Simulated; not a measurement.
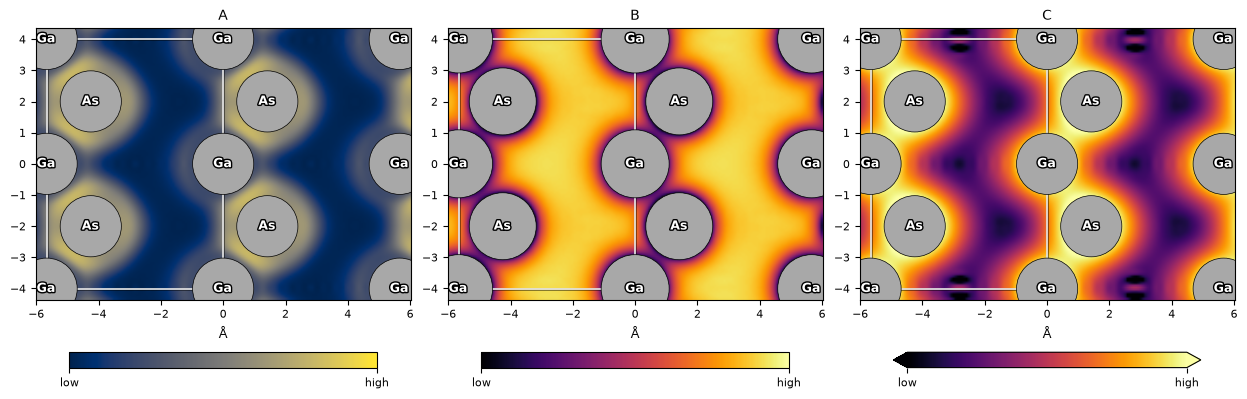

GaAs: 3 fields on the (110) plane of the conventional cell, with unlabelled colour scales. Grey discs cover the atomic cores.

Space group F-43m.

Method: DFT r2SCAN, scalar-relativistic, plane waves, PAW.

The calculation's input:

```
crystal:
  lattice:
    - [5.6664073074, 0.0, 0.0]
    - [0.0, -5.6664073074, 0.0]
    - [0.0, 0.0, -5.6664073074]
  atoms:
    - { symbol: Ga, position: [0.0, 0.0, 0.0] }
    - { symbol: Ga, position: [0.5, 0.5, 0.0] }
    - { symbol: Ga, position: [0.5, 0.0, 0.5] }
    - { symbol: Ga, position: [0.0, 0.5, 0.5] }
    - { symbol: As, position: [0.75, 0.75, 0.75] }
    - { symbol: As, position: [0.25, 0.25, 0.75] }
    - { symbol: As, position: [0.25, 0.75, 0.25] }
    - { symbol: As, position: [0.75, 0.25, 0.25] }
basis:
  ecutwfc: 500
kpoints:
  mp_grid: { grid: [6, 6, 6] }
hamiltonian:
  xc: r2scan
scf:
  occupations: { method: gaussian, width: 0.05 }
output:
  forces: true
  stress: true
  eigenvalues: true
  write_density: true
  write_potential: true
  elf: true
  volumetric_format: npy
```

Launched as:

```sh
dft run input.yaml --threads 2 --pin off --max-ram 5120MiB --backend cpu --events-out ev --progress --plain --runs-dir out
```

Below, planes, directions and counts refer to the conventional cell (a = 5.67 Å, b = 5.67 Å, c = 5.67 Å, α = 90.00°, β = 90.00°, γ = 90.00°).

The panels show electron localisation function, electrostatic potential energy of an electron and valence pseudo-density in some order. Assign them.

Panel A: electron localisation function. Panel B: electrostatic potential energy of an electron (low next to the atoms, rising into the space between them). Panel C: valence pseudo-density. From the grid: Ga–As (2.45 Å): the density is about 0.5 e/Å³ at the midpoint; the ELF peaks at about 0.80 between the atoms; a shared electron pair.
